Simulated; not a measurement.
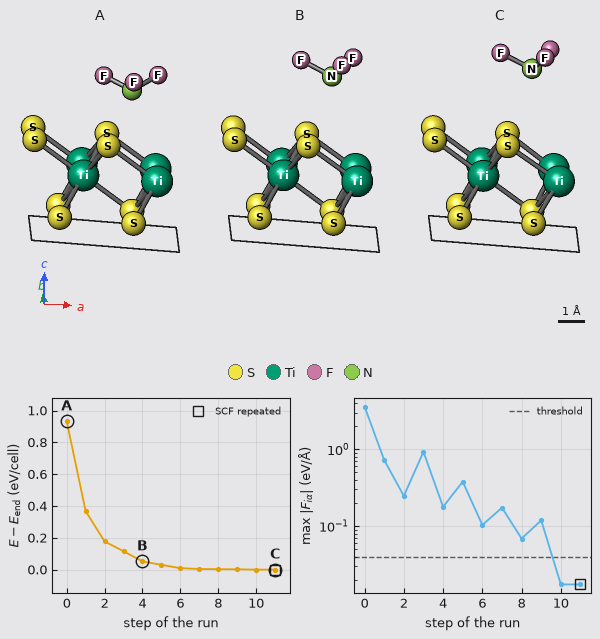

Frames of a constrained relaxation of a slab of composition Ti₄S₈NF₃ (cut from the P-3m1 phase), marked on the history of the run. Style: ball-and-stick. Shown: the cell of the calculation, outlined in the plane, without the vacuum (origin shifted), from a free direction.

Case: 1 NF3 a cell, donor, over a hollow S-S-S site. The slab is the (0 0 1) face of TiS2 with NF3 on it. 4 atoms are held fixed.

Method: DFT PBE+D3(BJ), scalar-relativistic, plane waves, PAW. (plane-wave cutoff 420 eV; k-point mesh 3 × 3 × 1; occupations gaussian; smearing width 0.1 eV; no spin polarisation; dipole correction; atoms relaxed in a fixed cell; force threshold 0.04 eV/Å; at most 100 steps)

What happens along the run?

Answer. The largest moves, 1.08 Å, are those of F atoms. By element the largest moves are F 1.08 Å, N 0.86 Å, Ti 0.08 Å, S 0.03 Å. The lattice vectors keep their values. Near-neighbour distances that change, for instance: S–Ti 2.417 → 2.499 Å, S–Ti 2.417 → 2.343 Å, S–Ti 2.417 → 2.474 Å, F–N 1.351 → 1.399 Å. Among the angles between lasting bonds that change: F–N–F 106.7° → 101.9°, S–Ti–S 180.0° → 176.0°, S–Ti–S 92.0° → 89.0°. The energy falls by 0.931 eV per cell of the calculation in 10 accepted moves (11 points after the start). Largest force component left free by the constraints: 3.6 eV/Å at the start, 0.017 eV/Å at the end. 1 step only repeated the SCF at the same geometry. From step 0 to 4: F atoms move most (0.74 Å), energy −0.880 eV per cell of the calculation. From step 4 to 11: F atoms move most (0.35 Å), energy −51.6 meV per cell of the calculation.

Limits of the set-up: the periodic images lie only 6.7 Å apart, so the values are limited by the cell's size.

Cost: the PBE+D3(BJ) relaxation behind this (16 atoms in its input) needed 2.3 min of wall time on 4 threads of Arm Neoverse V1, with a peak memory of 1.7 GiB. Command: `dft run input.yaml --threads 4 --pin off --max-ram 10240MiB --backend cpu --events-out ev --progress --plain --runs-dir out`. The host was shared, so the time is rough. The program was a development build.
